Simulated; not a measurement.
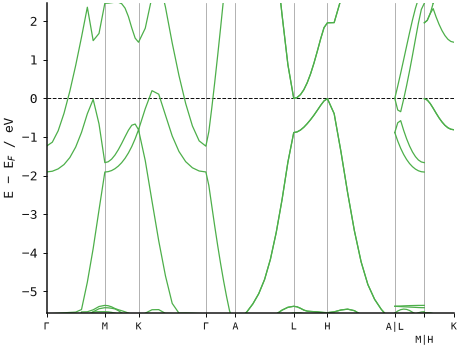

Band structure. Energies are counted from the Fermi level.

Question: Which system does the plot belong to?
A. YbSe, space group I4/mmm, 2 atoms in the primitive cell, strain z fixed volume of 0.04 (a = 4.068 Å, c = 6.102 Å (tetragonal axes)); PBEsol
B. hcp Hg, space group P6_3/mmc (No. 194), 2 atoms in the cell, relaxed with r2SCAN+rVV10 (a = 3.235 Å, c = 5.538 Å (hexagonal axes)); PBE
C. GdAu₂Si₂, space group I4/mmm (No. 139), 5 atoms in the primitive cell (a = 4.243 Å, c = 10.165 Å (tetragonal axes)); BPBE

Answer: B. A metal: bands cross the Fermi level along this path. A hexagonal (primitive) lattice: the path Γ–M–K–Γ–A–L–H–A|L–M|H–K runs through the special points of its Brillouin zone.

Computed with an electronic-structure code: PBE, built-in PAW set, no spin polarisation, no spin-orbit coupling, 12×12×6 k mesh, 420 eV cutoff, Fermi-Dirac smearing of 0.02 eV.

Spin-orbit coupling is left out, which matters for Hg. The cell is at 3 GPa in this functional. The cell comes from a database of computed structures, and whether it is the stable form of this composition wasn't checked. Bands are joined in order of energy, so crossings between the computed points show as kinks or gaps.

Timing: 3 timed runs behind this (inputs of 2 to 5 atoms) needed 3.1 to 81 s of wall time each, on 2 threads of various AMD EPYC, Arm Neoverse and Intel Xeon processors. Of these: PBE band structure, 3.1 s; PBEsol band structure, 19 s. Each time covers all that its run computed. The hosts were shared, and the program was a development build.
